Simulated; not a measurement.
# Geometry relaxation, with input and output: Ni$_{2}$Si (part 2 of 2)

Continued. System: Ni$_{2}$Si (Pnma, 12 atoms in the cell). Method: DFT PBEsol, scalar-relativistic, plane waves, PAW, no spin polarisation; cutoff 420 eV, 8×10×6 k-mesh, Gaussian smearing of 0.1 eV. The structure derives from an entry of the Crystallography Open Database. It belongs to a series of runs on one base structure; here: volume × 0.97, shape and atoms relaxed.

Geometry of the input (Å; fractional positions):
```
4.8670  0.0000  0.0000
0.0000  3.6602  0.0000
0.0000  0.0000  6.9368
Si 0.2916  0.7500  0.6134
Si 0.7084  0.2500  0.3866
Si 0.2084  0.2500  0.1134
Si 0.7916  0.7500  0.8866
Ni 0.9578  0.7500  0.2075
Ni 0.0422  0.2500  0.7925
Ni 0.5422  0.2500  0.7075
Ni 0.4578  0.7500  0.2925
Ni 0.8285  0.7500  0.5603
Ni 0.1715  0.2500  0.4397
Ni 0.6715  0.2500  0.0603
Ni 0.3285  0.7500  0.9397
```

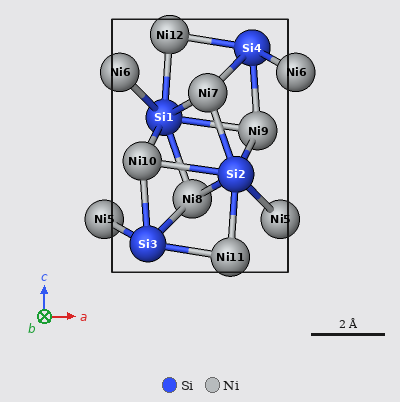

Figure 1. The geometry at step 3 of the log (ball-and-stick view of the cell of the calculation, along the b axis; atoms are numbered from 1 in the order of the input).

Output, continued
```
SCF iter   1: F=—  HF=-48933.188485 eV  |F-HF|=—  |Δ(HF+E_count)|=         —  Δρ=1.34e-4  dr2=4.65e-7  ethr=2.76e-7  ⟨swp⟩=3.0  Hψ=70402  notcnv=0
SCF iter   2: F=—  HF=-48933.188464 eV  |F-HF|=—  |Δ(HF+E_count)|=   2.08e-5  Δρ=6.82e-5  dr2=1.21e-7  ethr=2.91e-10  ⟨swp⟩=2.0  Hψ=20894  notcnv=0
SCF iter   3: F=—  HF=-48933.188465 eV  |F-HF|=—  |Δ(HF+E_count)|=   5.96e-7  Δρ=1.20e-6  dr2=6.51e-10  ethr=7.54e-11  ⟨swp⟩=1.0  Hψ=11520  notcnv=0
iter 4 did not close the SCF: its close was put off for the readings that it lacked (scf_convergence_deferred on its scf_iter line)
SCF iter   4: F=-48933.188465 eV  HF=-48933.188465 eV  |F-HF|=5.82e-11  |Δ(HF+E_count)|=  7.28e-11  Δρ=3.36e-7  dr2=9.28e-11  ethr=1.00e-12  ⟨swp⟩=2.3  Hψ=18291  notcnv=0
iter 5 did not close the SCF: its close was put off for the readings that it lacked (scf_convergence_deferred on its scf_iter line)
SCF iter   5: F=-48933.188465 eV  HF=-48933.188465 eV  |F-HF|=1.46e-11  |Δ(HF+E_count)|=  2.91e-11  Δρ=1.31e-7  dr2=2.23e-11  ethr=1.00e-12  ⟨swp⟩=1.0  Hψ=11520  notcnv=0
iter 6 did not close the SCF: its close was put off for the readings that it lacked (scf_convergence_deferred on its scf_iter line)
SCF iter   6: F=-48933.188465 eV  HF=-48933.188465 eV  |F-HF|=1.46e-11  |Δ(HF+E_count)|=    0.00e0  Δρ=2.87e-8  dr2=1.52e-12  ethr=1.00e-12  ⟨swp⟩=1.0  Hψ=11520  notcnv=0
iter 7 did not close the SCF: its close was put off for the readings that it lacked (scf_convergence_deferred on its scf_iter line)
SCF iter   7: F=-48933.188465 eV  HF=-48933.188465 eV  |F-HF|=7.28e-12  |Δ(HF+E_count)|=  7.28e-12  Δρ=1.19e-8  dr2=1.34e-13  ethr=1.00e-12  ⟨swp⟩=1.0  Hψ=11520  notcnv=0
SCF iter   8: F=-48933.188465 eV  HF=-48933.188465 eV  |F-HF|=1.46e-11  |Δ(HF+E_count)|=  7.28e-12  Δρ=3.88e-9  dr2=9.29e-15  ethr=1.00e-12  ⟨swp⟩=1.8  Hψ=24083  notcnv=0
SCF 5 converged in 8 iterations: F = -48933.188465 eV  dr2 = 9.29e-15
relax step   5: F+E_penalty+E_count = -48933.18846457 eV  Δ(F+E_penalty+E_count) = -1.966e-6 eV  max|allowed force component| = 6.576e-3 eV/Å  Δτ_max = 0.0000 Å  P = +7.058 GPa  Ω = 123.574 Å³  fix = [volume]  reactions: volume +7.058 GPa  stress off target by 4.56e-2 GPa on what of the cell is left free  SCF on the basis re-selected at this cell (its energy is not comparable with the rows above)  (8 SCF iters)
basis re-selected at this cell: Δ(F+E_penalty+E_count) = -1.966e-6 eV, ΔP = -0.000 GPa vs the last step (what re-selecting the basis moved, of the pressure what is left beyond the Pulay correction that the steps carried, after the strain that the cell walked since its last selection, with what the two solves' SCF thresholds leave and, on support functions, any second-order correction that the steps lacked; it is no measure of the basis error at this ecutwfc). This SCF's stress stands 4.56e-2 GPa from its target on what of the cell is left free (relax.cell.stress_tol is 1.00e-1 GPa) and its largest allowed force component is 6.58e-3 eV/Å (relax.f_tol is 1.00e-2 eV/Å): within both
SCF converged after 8 iterations
Free energy (F): -48933.188465 eV
Harris-Foulkes:  -48933.188465 eV  (|F-HF|=1.46e-11)
Internal energy: -48933.156728 eV  (E = F + TS)
E sigma→0 (E₀):  -48933.172596 eV
Entropy (-TS):   -0.031737 eV (-2.645 meV/atom)
Fermi energy:    18.375532 eV
--- Per-component energies (eV) ---
  E_band       = -2130.149385
  E_kinetic    = 2476.093837
  E_local      = -31056.502570  (includes V_loc(G=0)·N_el)
  E_nonlocal   = 5201.512543
  E_hartree    = 13280.141672
  E_xc         = -915.308032
  E_vxc        = -1089.484396  (∫ρ·V_xc dr)
  E_paw        = -14768.266733  (= ΣΔE_a)
  E_vpaw       = -4222.055992  (= ΣTr[D̂ρ^β])
  E_aug_tail   = 0.003855  (compensation charges beyond the density's cutoff)
  E_ewald      = -23152.535854
  E_core_change = 1.704553  (= ΣΔE_core)
  E_smearing   = -0.031737  (= −TS)
  E_closure    = 0.000000  (closes the sum)
  Σ components = -48933.188465   (vs F -48933.188465, Δ=0.00e0)
--- Forces (eV/Å), atoms counted from 1 ---
  atom   1  Si     0.00021165     0.00000000    -0.00054050
  atom   2  Si    -0.00021165     0.00000000     0.00054050
  atom   3  Si    -0.00021165    -0.00000000    -0.00054050
  atom   4  Si     0.00021165     0.00000000     0.00054050
  atom   5  Ni    -0.00358000    -0.00000000     0.00162645
  atom   6  Ni     0.00358000     0.00000000    -0.00162645
  atom   7  Ni     0.00358000    -0.00000000     0.00162645
  atom   8  Ni    -0.00358000     0.00000000    -0.00162645
  atom   9  Ni     0.00155534     0.00000000    -0.00657641
  atom  10  Ni    -0.00155534     0.00000000     0.00657641
  atom  11  Ni    -0.00155534     0.00000000    -0.00657641
  atom  12  Ni     0.00155534     0.00000000     0.00657641
  max |Σ_I F_I| component: 0.00e0 eV/Å
--- Stress (GPa, compression-positive) ---
        7.103755       0.000000       0.000000
        0.000000       7.028286       0.000000
        0.000000       0.000000       7.042551
  P = ⅓ Tr σ = 7.0582 GPa (70.582 kbar)
--- Band table (eV; the first three rows and the last of 120) ---
  k-point 0: bands = ["-85.0331", "-85.0322", "-85.0265", "-85.0265", "-84.8842", "-84.8835", "-84.8725", "-84.8725", "-45.6611", "-45.6569", "-45.6565", "-45.6498", "-45.6219", "-45.6032", "-45.5901", "-45.5737", "-45.5659", "-45.5636", "-45.5333", "-45.5291", "-45.5145", "-45.5125", "-45.5081", "-45.5077", "-45.4754", "-45.4661", "-45.4171", "-45.4150", "-45.3844", "-45.3730", "-45.3211", "-45.3201", "5.1528", "7.8066", "7.9448", "10.0104", "11.3956", "11.8354", "12.5587", "12.8752", "13.1984", "13.5282", "13.5639", "13.5736", "13.9290", "13.9680", "14.1615", "14.1664", "14.5069", "14.6089", "14.7253", "14.8769", "14.9821", "15.0090", "15.3478", "15.5462", "15.5919", "15.7311", "15.9326", "15.9550", "15.9675", "16.0025", "16.1792", "16.3027", "16.3306", "16.3562", "16.3595", "16.5375", "16.6061", "16.6332", "16.7151", "16.9121", "16.9272", "17.0808", "17.1416", "17.2015", "17.3647", "17.3888", "17.7498", "18.2795", "19.1689", "19.3787", "20.0599", "20.8462", "20.8666", "21.3527", "21.9790", "21.9942", "22.8182", "23.2815", "23.7250", "23.9591", "24.7056", "24.7958", "25.2308", "26.3158"]
  k-point 1: bands = ["-85.0331", "-85.0323", "-85.0265", "-85.0265", "-84.8842", "-84.8835", "-84.8725", "-84.8725", "-45.6611", "-45.6583", "-45.6549", "-45.6500", "-45.6211", "-45.6056", "-45.5878", "-45.5743", "-45.5659", "-45.5638", "-45.5330", "-45.5293", "-45.5144", "-45.5127", "-45.5080", "-45.5077", "-45.4748", "-45.4667", "-45.4170", "-45.4152", "-45.3836", "-45.3737", "-45.3211", "-45.3202", "5.2369", "7.1178", "8.6497", "10.0106", "11.4193", "11.9116", "12.3393", "12.8719", "13.2333", "13.3335", "13.5878", "13.8009", "13.8641", "13.9672", "14.0926", "14.2312", "14.5003", "14.5877", "14.6536", "14.7932", "15.0004", "15.1917", "15.2973", "15.4927", "15.5047", "15.7338", "15.9231", "15.9348", "15.9928", "16.0371", "16.2985", "16.2997", "16.3462", "16.3500", "16.4763", "16.5312", "16.6069", "16.6603", "16.7211", "16.9092", "16.9449", "17.0502", "17.1390", "17.2354", "17.3538", "17.5639", "17.6678", "18.2378", "18.9804", "19.3070", "19.6836", "20.1663", "21.7468", "21.9333", "21.9885", "22.0343", "22.6831", "23.2856", "23.5088", "24.2202", "24.6739", "24.9418", "25.2492", "26.0266"]
  k-point 2: bands = ["-85.0329", "-85.0324", "-85.0265", "-85.0265", "-84.8840", "-84.8837", "-84.8725", "-84.8725", "-45.6609", "-45.6596", "-45.6531", "-45.6506", "-45.6187", "-45.6103", "-45.5835", "-45.5763", "-45.5656", "-45.5644", "-45.5322", "-45.5301", "-45.5142", "-45.5132", "-45.5079", "-45.5077", "-45.4730", "-45.4683", "-45.4167", "-45.4157", "-45.3814", "-45.3757", "-45.3209", "-45.3204", "5.4866", "6.4463", "9.3282", "9.9736", "11.4896", "11.9644", "12.1397", "12.7342", "13.2254", "13.3342", "13.5307", "13.6780", "13.9472", "14.0335", "14.0784", "14.3214", "14.4822", "14.4998", "14.5285", "14.6903", "15.0433", "15.1985", "15.3683", "15.4085", "15.5923", "15.6791", "15.8766", "15.9524", "16.0926", "16.1424", "16.2967", "16.2988", "16.3118", "16.4496", "16.5243", "16.5572", "16.6196", "16.7629", "16.7639", "16.9188", "16.9753", "17.0338", "17.1538", "17.3161", "17.4122", "17.4632", "17.9617", "18.1393", "18.2242", "19.3210", "19.5990", "19.7383", "21.7320", "21.7500", "22.5124", "22.6619", "22.7562", "23.2755", "23.5944", "24.7177", "24.8696", "25.1784", "25.3509", "25.4821"]
  k-point 119: bands = ["-85.0294", "-85.0294", "-85.0294", "-85.0294", "-84.8784", "-84.8784", "-84.8784", "-84.8784", "-45.6570", "-45.6570", "-45.6570", "-45.6570", "-45.6016", "-45.6016", "-45.6016", "-45.6016", "-45.5559", "-45.5559", "-45.5559", "-45.5559", "-45.5001", "-45.5001", "-45.5001", "-45.5001", "-45.4376", "-45.4376", "-45.4376", "-45.4376", "-45.3546", "-45.3546", "-45.3546", "-45.3546", "8.8493", "8.8493", "8.8493", "8.8493", "10.8315", "10.8315", "10.8315", "10.8315", "13.6143", "13.6143", "13.6143", "13.6143", "14.0901", "14.0901", "14.0901", "14.0901", "14.6980", "14.6980", "14.6980", "14.6980", "15.1369", "15.1369", "15.1369", "15.1369", "15.5754", "15.5754", "15.5754", "15.5754", "16.0088", "16.0088", "16.0088", "16.0088", "16.2395", "16.2395", "16.2395", "16.2395", "16.4630", "16.4630", "16.4630", "16.4630", "16.8200", "16.8200", "16.8200", "16.8200", "17.6450", "17.6450", "17.6450", "17.6450", "18.8794", "18.8794", "18.8794", "18.8794", "21.1401", "21.1401", "21.1401", "21.1401", "24.2181", "24.2181", "24.2181", "24.2181", "25.5520", "25.5520", "25.5520", "25.5520"]
--- Relaxed structure (4 steps of the walk, 4 accepted, 1 SCFs on fresh bases) ---
  F+E_penalty+E_count = -48933.18846457 eV   max|allowed force component| = 6.576e-3 eV/Å   (the final SCF, on the basis selected at the relaxed cell)
  cell:  # Å, volume = 123.5739 Å³
    - [4.843006989799825, 0.0, 0.0]
    - [0.0, 3.671202509038027, 0.0]
    - [0.0, 0.0, 6.950293940133769]
  atoms:
    - { symbol: Si, position: [0.2951024657750116, 0.7499999999999999, 0.6123841644151221] }
    - { symbol: Si, position: [0.7048975342249885, 0.24999999999999997, 0.38761583558487767] }
    - { symbol: Si, position: [0.20489753422498846, 0.24999999999999997, 0.11238416441512226] }
    - { symbol: Si, position: [0.7951024657750116, 0.7499999999999999, 0.8876158355848776] }
    - { symbol: Ni, position: [0.9567206297770309, 0.7499999999999999, 0.20962935210641195] }
    - { symbol: Ni, position: [0.04327937022296927, 0.24999999999999997, 0.790370647893588] }
    - { symbol: Ni, position: [0.5432793702229693, 0.24999999999999997, 0.7096293521064119] }
    - { symbol: Ni, position: [0.4567206297770307, 0.7499999999999999, 0.290370647893588] }
    - { symbol: Ni, position: [0.8277211548998092, 0.7499999999999999, 0.5606083925804466] }
    - { symbol: Ni, position: [0.17227884510019084, 0.24999999999999997, 0.4393916074195533] }
    - { symbol: Ni, position: [0.6722788451001908, 0.24999999999999997, 0.060608392580446736] }
    - { symbol: Ni, position: [0.3277211548998092, 0.7499999999999999, 0.9393916074195533] }
```

Trajectory as extended XYZ (Å, eV, eV/Å), 5 frames, from step=1 to step=5
```
12
Lattice="4.8670 0.0000 0.0000 0.0000 3.6602 0.0000 0.0000 0.0000 6.9368" Properties=species:S:1:pos:R:3:forces:R:3 step=1 energy=-48933.18351 pressure_GPa=7.48
Si    1.4193    2.7452    4.2550    0.0448   0.0000   0.0008
Si    3.4477    0.9151    2.6818   -0.0448   0.0000  -0.0008
Si    1.0142    0.9151    0.7866   -0.0448   0.0000   0.0008
Si    3.8527    2.7452    6.1502    0.0448   0.0000  -0.0008
Ni    4.6616    2.7452    1.4393   -0.0214   0.0000   0.0611
Ni    0.2053    0.9151    5.4975    0.0214   0.0000  -0.0611
Ni    2.6388    0.9151    4.9077    0.0214   0.0000   0.0611
Ni    2.2282    2.7452    2.0291   -0.0214   0.0000  -0.0611
Ni    4.0324    2.7452    3.8867   -0.0057   0.0000   0.0036
Ni    0.8346    0.9151    3.0501    0.0057   0.0000  -0.0036
Ni    3.2680    0.9151    0.4183    0.0057   0.0000   0.0036
Ni    1.5989    2.7452    6.5185   -0.0057   0.0000  -0.0036
12
Lattice="4.8627 0.0000 0.0000 0.0000 3.6627 0.0000 0.0000 0.0000 6.9382" Properties=species:S:1:pos:R:3:forces:R:3 step=2 energy=-48933.18511 pressure_GPa=7.40
Si    1.4208    2.7470    4.2552    0.0419   0.0000  -0.0040
Si    3.4419    0.9157    2.6830   -0.0419   0.0000   0.0040
Si    1.0105    0.9157    0.7861   -0.0419   0.0000  -0.0040
Si    3.8522    2.7470    6.1521    0.0419   0.0000   0.0040
Ni    4.6558    2.7470    1.4421   -0.0135   0.0000   0.0450
Ni    0.2069    0.9157    5.4961    0.0135   0.0000  -0.0450
Ni    2.6383    0.9157    4.9112    0.0135   0.0000   0.0450
Ni    2.2244    2.7470    2.0270   -0.0135   0.0000  -0.0450
Ni    4.0288    2.7470    3.8877   -0.0114   0.0000   0.0001
Ni    0.8339    0.9157    3.0506    0.0114   0.0000  -0.0001
Ni    3.2653    0.9157    0.4185    0.0114   0.0000   0.0001
Ni    1.5975    2.7470    6.5197   -0.0114   0.0000  -0.0001
12
Lattice="4.8407 0.0000 0.0000 0.0000 3.6693 0.0000 0.0000 0.0000 6.9571" Properties=species:S:1:pos:R:3:forces:R:3 step=3 energy=-48933.18811 pressure_GPa=7.02
Si    1.4329    2.7520    4.2605   -0.0238   0.0000   0.0192
Si    3.4078    0.9173    2.6967    0.0238   0.0000  -0.0192
Si    0.9875    0.9173    0.7819    0.0238   0.0000   0.0192
Si    3.8533    2.7520    6.1752   -0.0238   0.0000  -0.0192
Ni    4.6284    2.7520    1.4585   -0.0014   0.0000   0.0118
Ni    0.2123    0.9173    5.4986    0.0014   0.0000  -0.0118
Ni    2.6327    0.9173    4.9371    0.0014   0.0000   0.0118
Ni    2.2080    2.7520    2.0200   -0.0014   0.0000  -0.0118
Ni    4.0068    2.7520    3.8976    0.0159   0.0000   0.0232
Ni    0.8339    0.9173    3.0596   -0.0159   0.0000  -0.0232
Ni    3.2543    0.9173    0.4190   -0.0159   0.0000   0.0232
Ni    1.5864    2.7520    6.5381    0.0159   0.0000  -0.0232
12
Lattice="4.8430 0.0000 0.0000 0.0000 3.6712 0.0000 0.0000 0.0000 6.9503" Properties=species:S:1:pos:R:3:forces:R:3 step=4 energy=-48933.18846 pressure_GPa=7.06
Si    1.4292    2.7534    4.2562    0.0002   0.0000  -0.0005
Si    3.4138    0.9178    2.6940   -0.0002   0.0000   0.0005
Si    0.9923    0.9178    0.7811   -0.0002   0.0000  -0.0005
Si    3.8507    2.7534    6.1692    0.0002   0.0000   0.0005
Ni    4.6334    2.7534    1.4570   -0.0036   0.0000   0.0017
Ni    0.2096    0.9178    5.4933    0.0036   0.0000  -0.0017
Ni    2.6311    0.9178    4.9321    0.0036   0.0000   0.0017
Ni    2.2119    2.7534    2.0182   -0.0036   0.0000  -0.0017
Ni    4.0087    2.7534    3.8964    0.0016   0.0000  -0.0066
Ni    0.8343    0.9178    3.0539   -0.0016   0.0000   0.0066
Ni    3.2559    0.9178    0.4212   -0.0016   0.0000  -0.0066
Ni    1.5872    2.7534    6.5290    0.0016   0.0000   0.0066
12
Lattice="4.8430 0.0000 0.0000 0.0000 3.6712 0.0000 0.0000 0.0000 6.9503" Properties=species:S:1:pos:R:3:forces:R:3 step=5 energy=-48933.18846 pressure_GPa=7.06
Si    1.4292    2.7534    4.2562    0.0002   0.0000  -0.0005
Si    3.4138    0.9178    2.6940   -0.0002   0.0000   0.0005
Si    0.9923    0.9178    0.7811   -0.0002   0.0000  -0.0005
Si    3.8507    2.7534    6.1692    0.0002   0.0000   0.0005
Ni    4.6334    2.7534    1.4570   -0.0036   0.0000   0.0016
Ni    0.2096    0.9178    5.4933    0.0036   0.0000  -0.0016
Ni    2.6311    0.9178    4.9321    0.0036   0.0000   0.0016
Ni    2.2119    2.7534    2.0182   -0.0036   0.0000  -0.0016
Ni    4.0087    2.7534    3.8964    0.0016   0.0000  -0.0066
Ni    0.8343    0.9178    3.0539   -0.0016   0.0000   0.0066
Ni    3.2559    0.9178    0.4212   -0.0016   0.0000  -0.0066
Ni    1.5872    2.7534    6.5290    0.0016   0.0000   0.0066
```

Key numbers

- outcome: converged
- space group (tolerance 0.01 Å): Pnma (62)
- electrons treated: 160
- free energy: −48933.1885 eV
- Fermi energy: 18.376 eV
- gap on the k-point mesh: none (metallic)
- pressure: 7.06 GPa
- final volume: 123.57 Å³
- largest force (length of the vector) at the end: 0.007 eV/Å
- final cell: a = 4.843 Å, b = 3.671 Å, c = 6.950 Å, α = 90.00°, β = 90.00°, γ = 90.00°
- hardware: 2 threads of Intel Xeon @ 2.50GHz (Skylake/Cascade Lake), 32 GiB of memory available, shared host
- wall time: 3.7 min (CPU time 7.3 min)
- peak memory: 1.3 GiB

Notes

The run has no spin polarisation, so a magnetic state may lie lower. The cell is under a pressure of 7.1 GPa at this level, so it is not at its volume of zero pressure.
